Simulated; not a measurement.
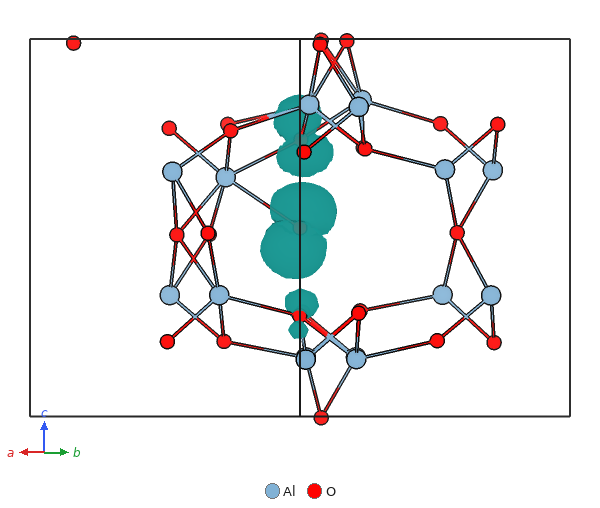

Interstitial O in Al2O3 (40-site supercell, relaxed). Density of the Kohn–Sham states between +1.11 and +1.24 eV from the Fermi level (set midway between the highest filled and lowest empty level), scaled to one electron: teal surface at 0.05 1/Å³, in the supercell (defect at the centre) seen along [110].

Host space group C2/c; k mesh 2×2×2, Gaussian smearing of 0.05 eV; spin-polarised. The O atom has relaxed 0.7 Å away from where it was put; distances are from its end position. The host cell comes from a database of computed structures, not from a measurement. Periodic copies of the defect are only 7.7 Å apart, so its states may overlap. The defect started at one place with small seeded moments; other sites and spin states weren't tried.

These are results of DFT PBE, scalar-relativistic, plane waves, PAW, not measurements.

In a PAW calculation such maps are meaningful between the atoms, not at the nuclei.

> Describe this state.

The state is localised: about 90 % of it stands above the even share that like atoms far from the site hold, and about 95 % lies on the 13 atoms within 3.0 Å of the site, out of 41. The largest shares are on the O atom at the site (60 %), one O atom 2.1 Å from the site (25 %) and one O atom 2.5 Å from the site (under 10 %).
- Shares are sums over atomic cells sized by the Bader volumes.
- Projected on a minimal set of atomic orbitals, a measure other than the cells, its character is O 2p (95 %).
- The window holds 1 spin-orbital, empty, all of one spin.
- The perfect supercell's gap on this k mesh is 4.6 eV (semilocal functionals narrow gaps, and a coarse mesh can miss the band edges).

Timing: 4 timed runs behind this (inputs of 40 to 41 atoms) took 9.8 s to 5.7 min of wall time each, on 4 threads of Arm Neoverse N1. Launch command: `dft run input.yaml --threads 4 --pin off --max-ram 10240MiB --backend cpu --events-out ev --progress --plain --runs-dir out`. The machines were shared, so the times are rough. The program was a development build.
